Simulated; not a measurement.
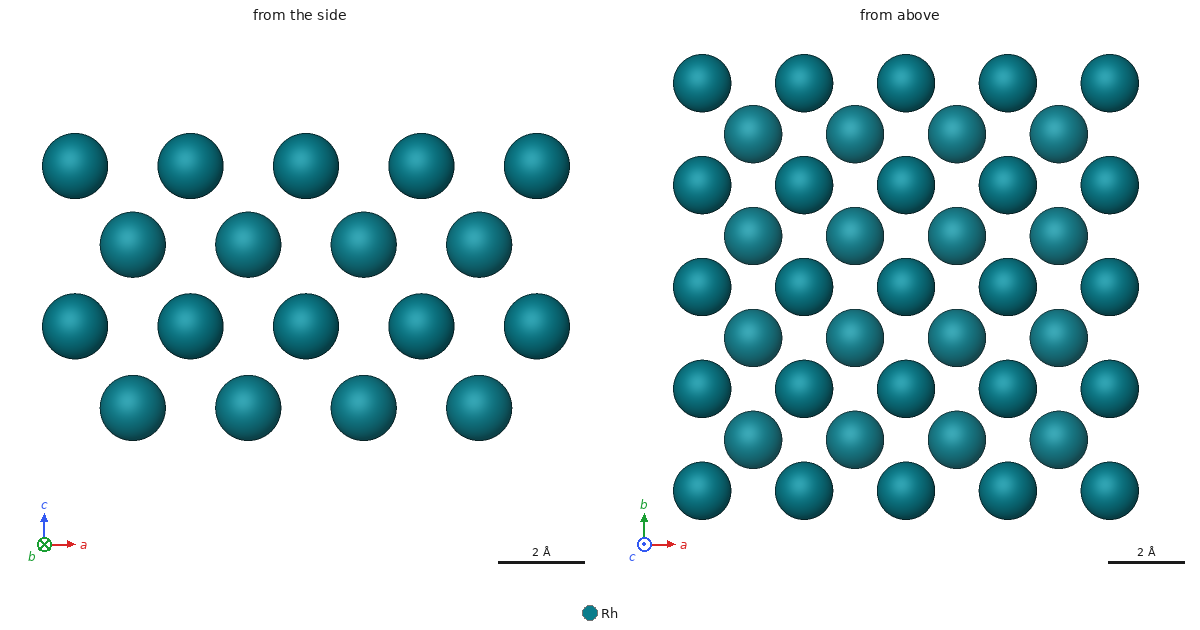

A spheres-only picture of a periodic slab, seen from the side and from above. The surface normal points up in side views; the vacuum is left out. 2×2 cells are drawn in the plane, with atoms at the edges repeated.

The cell holds 16 Rh. The slab was cut from bulk Rh (Fm-3m).

Question: What is the thickness of the slab?

Answer: About 6 Å from the lowest to the highest atom.

Question: What is the order of the atomic planes, starting from the top?

Answer: Four planes: Rh / Rh / Rh / Rh.

Question: Along which plane was the crystal cut?

Answer: (1 0 0).

Calculation details: DFT PBE, scalar-relativistic, plane waves, PAW; plane waves up to 420 eV, k-grid 6×6×1, Gaussian smearing of 0.1 eV, no spin polarisation.

Question: How much energy takes an electron from the Fermi level to the vacuum on each side?

Answer: 5.08 eV on both faces.

Starting structure: a structure based on an entry of the Crystallography Open Database, from which, or from its relaxed cell, a slab was cut. The atoms were relaxed in a fixed cell with the program, DFT PBE, scalar-relativistic, plane waves, PAW, but for eight held in place.

A run of the PBE relaxation behind this (16 atoms in its input) took 1.9 min on 4 threads of Intel Xeon Platinum 8259CL (Skylake/Cascade Lake), with a peak memory of 2.6 GiB. Launch command: `dft run input.yaml --threads 4 --pin off --max-ram 10240MiB --backend cpu --events-out ev --progress --plain --runs-dir out`. The host was shared with other jobs. The program was a development build.
